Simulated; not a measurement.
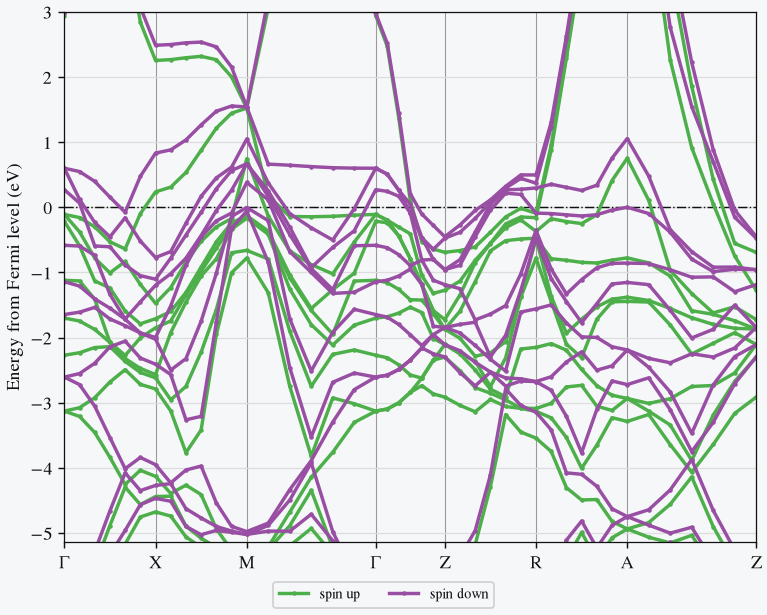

Band structure. Energies are counted from the Fermi level. The path runs straight from each named point to the next. The path has few k points, so lines between them are rough.

Which of these calculations gave it?
A. PtNi, space group P4/mmm (No. 123), 2 atoms in the cell (a = 2.710 Å, c = 3.578 Å (tetragonal axes)); PBEsol
B. simple cubic As, space group Pm-3m (No. 221), 1 atom in the cell (cubic a = 2.704 Å); PBEsol
C. rocksalt SrO, space group Fm-3m, 2 atoms in the primitive cell (cubic a = 5.133 Å); LDA

A. A metal: bands cross the Fermi level along this path. At X the nearest levels lie 0.77 eV below and 0.24 eV above the Fermi level. A primitive tetragonal lattice: the path Γ–X–M–Γ–Z–R–A–Z runs through the special points of its Brillouin zone.

PBEsol, all-electron LAPW, collinear spin, ferromagnetic start, no spin-orbit coupling, 10×10×8 k mesh, Fermi-Dirac smearing of 0.05 eV.

The run ends ferromagnetic, with 1.10 μB a cell. Spin-orbit coupling is left out, which matters for Pt. The magnetic state is the one that this start led to; another may lie lower. The cell is at −5 GPa in this functional. The cell comes from a database of computed structures, and whether it is the stable form of this composition wasn't checked. Bands are joined in order of energy, so crossings between the computed points show as kinks or gaps.

Wall time of the runs: LDA band structure (2 atoms), 7 s on one thread; PBEsol band structure (2 runs), 2.8 s to 2.5 min each on 1 to 2 threads. They ran on various AMD EPYC, Arm Neoverse and Intel Xeon processors. The times give a sense of scale, and aren't a controlled comparison. The hosts were shared with other jobs. The program was a development build.
